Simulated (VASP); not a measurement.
# Te₃As₂: 7 runs along one coordinate

System: Te₃As₂ (10 atoms in the cell).
Method: Kohn-Sham DFT of a periodic cell, PBEsol, VASP PAW PBE potentials, recommended, no spin polarisation (VASP 6.6.1).

The 7 runs differ only in the geometry, by an even scaling of the cell at fixed fractional positions. The structure derives from an entry of the Crystallography Open Database.

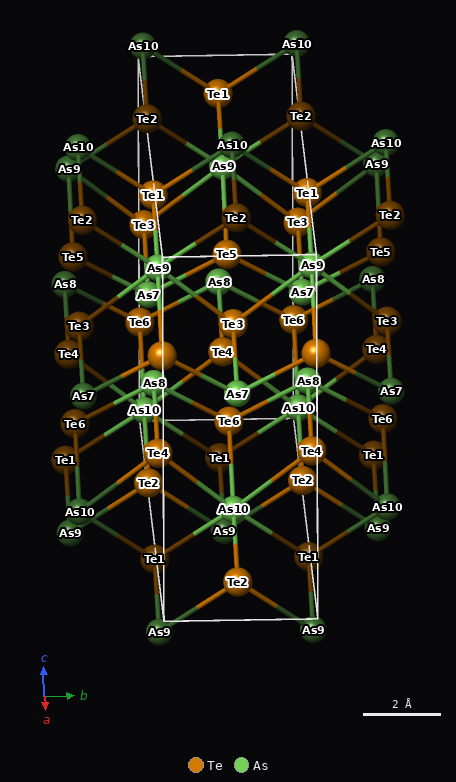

Figure 1. The structure of run 4 (ball-and-stick view of the cell 2 times as large as that of the calculation, set on its symmetry axes, seen at an oblique angle; neighbours outside the cell are drawn fainter; atoms are numbered from 1 in the order of the input).

**INCAR of run 4**
```
SYSTEM = Te3As2
  ALGO = Normal
  EDIFF = 1E-7
  ENCUT = 520
  GGA = PS
  ISIF = 2
  ISMEAR = -1
  KPAR = 4
  LASPH = .True.
  LCHARG = .False.
  LREAL = .False.
  LWAVE = .False.
  NBANDS = 39
  NELM = 80
  PREC = Accurate
  SIGMA = 0.05
```

**KPOINTS of run 4**
```
k-points
0
Gamma
  7 7 3
  0 0 0
```

**POSCAR of run 4**
```
Te3As2
1.0
    7.1786500000     -2.0099500000      0.0000000000
    7.1786500000      2.0099500000      0.0000000000
   -0.8811692412      0.0000000000      9.8597029250
Te As
6 4
Direct
    0.6256000000      0.6256000000      0.9645000000
    0.3744000000      0.3744000000      0.0355000000
    0.2223000000      0.2223000000      0.6610000000
    0.7777000000      0.7777000000      0.3390000000
    0.9711000000      0.9711000000      0.7132000000
    0.0289000000      0.0289000000      0.2868000000
    0.3867000000      0.3867000000      0.5594000000
    0.6133000000      0.6133000000      0.4406000000
    0.7974000000      0.7974000000      0.8592000000
    0.2026000000      0.2026000000      0.1408000000
```

Command:
```bash
cat potpaw_PBE.64/Te/POTCAR potpaw_PBE.64/As/POTCAR > POTCAR
mpirun -np 4 vasp_std > vasp.out
```

Lattice vectors (Å) and fractional positions of run 4:
```
   7.178650   -2.009950    0.000000
   7.178650    2.009950    0.000000
  -0.881169    0.000000    9.859703
Te  0.625600  0.625600  0.964500
Te  0.374400  0.374400  0.035500
Te  0.222300  0.222300  0.661000
Te  0.777700  0.777700  0.339000
Te  0.971100  0.971100  0.713200
Te  0.028900  0.028900  0.286800
As  0.386700  0.386700  0.559400
As  0.613300  0.613300  0.440600
As  0.797400  0.797400  0.859200
As  0.202600  0.202600  0.140800
```

Run 3 differs from it as follows:
```diff
-    7.1786500000     -2.0099500000      0.0000000000
-    7.1786500000      2.0099500000      0.0000000000
-   -0.8811692412      0.0000000000      9.8597029250
+    7.1304696892     -1.9964599962      0.0000000000
+    7.1304696892      1.9964599962      0.0000000000
+   -0.8752551755      0.0000000000      9.7935284283
```

**Results, with one run withheld**

```csv
run,volume per atom (Å³),"free energy per atom, from the lowest run given (meV)",pressure (GPa),gap on the mesh (eV)
1,26.745,13.72,3.40,0.34
2,27.314,4.32,1.91,0.37
3,27.884,?,?,?
4,28.453,0.00,−0.61,0.41
5,29.022,4.09,−1.68,0.44
6,29.591,11.78,−2.64,0.45
7,30.160,22.69,−3.50,0.46
```

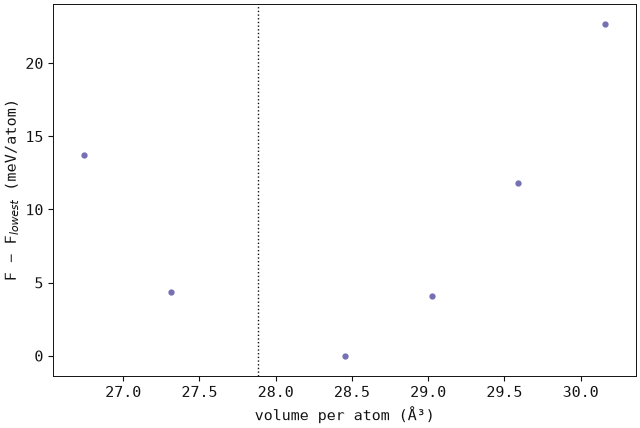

Figure 2. Free energy per atom of the runs given; the dotted line marks run 3.

Estimate the energy of run 3 from the others.

A cubic polynomial in V^(−2/3) (the Birch–Murnaghan form), fitted to the 6 runs given, misses them by under 0.01 meV per atom. With x = V^(−2/3) − 0.10717 Å⁻², it reads F = 0.20369 − 1760.7 x + 9.9582e+05 x² + 1.9867e+06 x³ (meV per atom). At run 3 it gives −0.08 meV per atom, and the run itself gives −0.08. The slope of the fit gives a pressure −dF/dV of 0.58 GPa there, and the run prints 0.58 GPa. The fit has its minimum at 28.155 Å³ per atom, where V d²F/dV² gives 59.1 GPa. Cell shape and fractional positions are held, so this is the stiffness under even scaling; the relaxed bulk modulus wasn't computed and can be far lower in a crystal of layers, chains or molecules like this one. The gap on the mesh goes, without turning, from 0.34 eV in run 1 to 0.46 eV in run 7; run 3 has 0.39 eV. These are gaps of this functional on this mesh, which can miss the band edges; they aren't the measured gap.

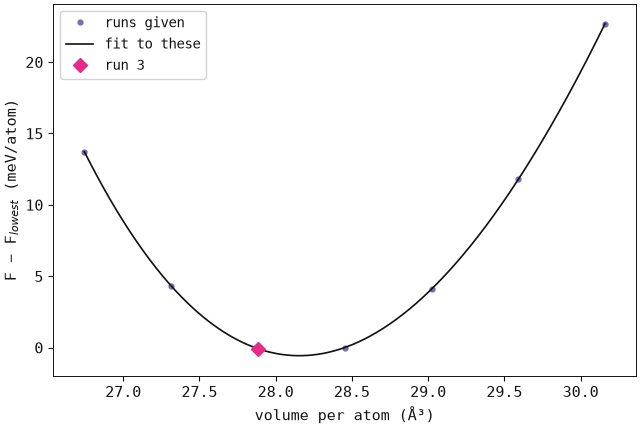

Figure 3. The fit and the withheld run.

**OSZICAR and lines of OUTCAR (run 3)**
```
N       E                     dE             d eps       ncg     rms          rms(c)
DAV:   1     0.260366019075E+03    0.26037E+03   -0.21183E+04  3432   0.118E+03
DAV:   2    -0.174436277617E+02   -0.27781E+03   -0.26803E+03  4296   0.181E+02
DAV:   3    -0.412060973057E+02   -0.23762E+02   -0.23306E+02  4188   0.544E+01
DAV:   4    -0.418035338779E+02   -0.59744E+00   -0.59420E+00  4423   0.940E+00
DAV:   5    -0.418177789706E+02   -0.14245E-01   -0.14239E-01  4485   0.160E+00    0.159E+01
DAV:   6    -0.417358168033E+02    0.81962E-01   -0.57138E-02  4284   0.103E+00    0.973E+00
DAV:   7    -0.417034458775E+02    0.32371E-01   -0.10780E-01  4013   0.125E+00    0.425E-01
DAV:   8    -0.417027325589E+02    0.71332E-03   -0.11088E-02  3999   0.432E-01    0.342E-01
DAV:   9    -0.417025323582E+02    0.20020E-03   -0.10985E-03  4401   0.121E-01    0.176E-01
DAV:  10    -0.417024641498E+02    0.68208E-04   -0.27932E-04  4143   0.597E-02    0.421E-02
DAV:  11    -0.417024611289E+02    0.30208E-05   -0.43136E-05  4277   0.249E-02    0.239E-02
DAV:  12    -0.417024609921E+02    0.13677E-06   -0.62497E-06  4015   0.962E-03    0.144E-02
DAV:  13    -0.417024602093E+02    0.78284E-06   -0.12243E-06  4188   0.402E-03    0.410E-03
DAV:  14    -0.417024600723E+02    0.13700E-06   -0.15932E-07  2797   0.170E-03    0.136E-03
DAV:  15    -0.417024600631E+02    0.92182E-08   -0.52480E-08  2451   0.880E-04
   1 F= -.41702460E+02 E0= -.41702050E+02  d E =-.820397E-03
[... from OUTCAR:]
  free energy    TOTEN  =       -41.70246006 eV
  energy without entropy =      -41.70163967  energy(sigma->0) =      -41.70204986
 E-fermi :   6.0057     XC(G=0):  -9.6754     alpha+bet :-10.8776
  free  energy   TOTEN  =       -41.7024600631 eV
  energy  without entropy=      -41.7016396664  energy(sigma->0) =      -41.70204986
```

Wall-clock times with 10 atoms in the input: PBEsol equation of state (6 runs), 2 to 2.6 min each; PBEsol single point, 2.4 min. They ran on 4 MPI ranks of AMD EPYC 9R45 (Zen 5). This isn't a like-for-like benchmark. The hosts were shared with other jobs.
